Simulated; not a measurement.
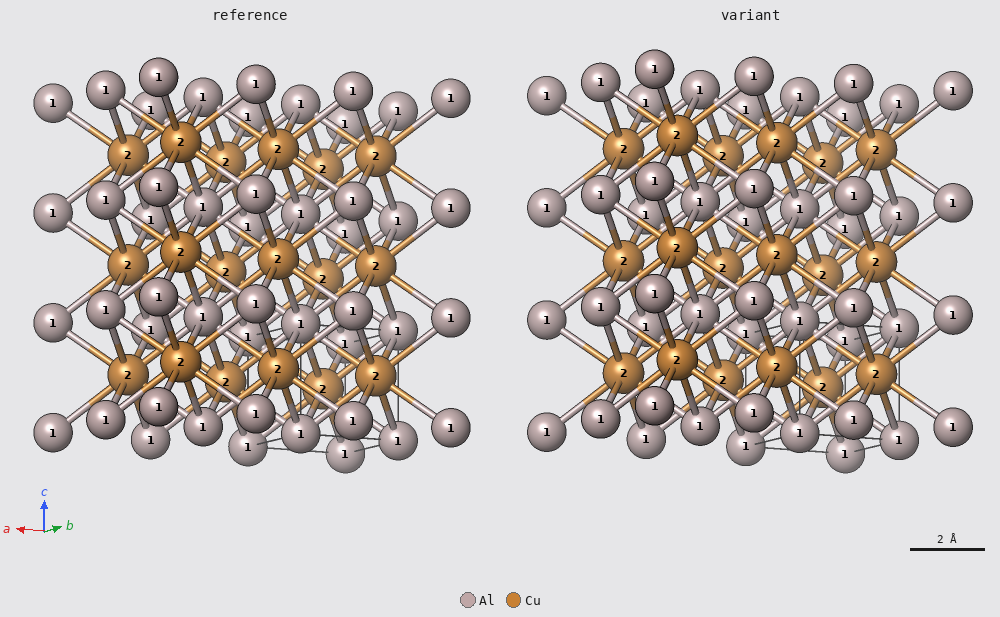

Left: a symmetric starting cell of AlCu. Right: the same structure after one change, at the same scale. Style: ball-and-stick. Shown: the cell of the calculation, repeated 3 × 2 × 3 with one cell outlined, from a free direction.

Theory: DFT PBEsol, scalar-relativistic, plane waves, PAW. (plane-wave cutoff 420 eV; k-point mesh 12 × 12 × 12; occupations gaussian; smearing width 0.1 eV; no spin polarisation)

**What distinguishes the right structure from the left one?**

All lengths are scaled by +2.1 % (volume +6.6 %), the atoms keeping their fractional coordinates. No relaxation follows. The starting cell wasn't computed here and needn't be at equilibrium, so the pressure needn't be due to the change alone.

**What does the change do?**

Near-neighbour distances before and after: Al–Cu 2.596 → 2.652 Å. The space group stays Pm-3m (No. 221). The pressure is −10.6 GPa (not all of it need come from the change, since the unchanged cell can be under pressure at this level too). All forces vanish by symmetry.

Run time: the PBEsol single point behind this (2 atoms in its input) needed 1.7 s of wall time on one thread (processor not recorded). The program was a development build.
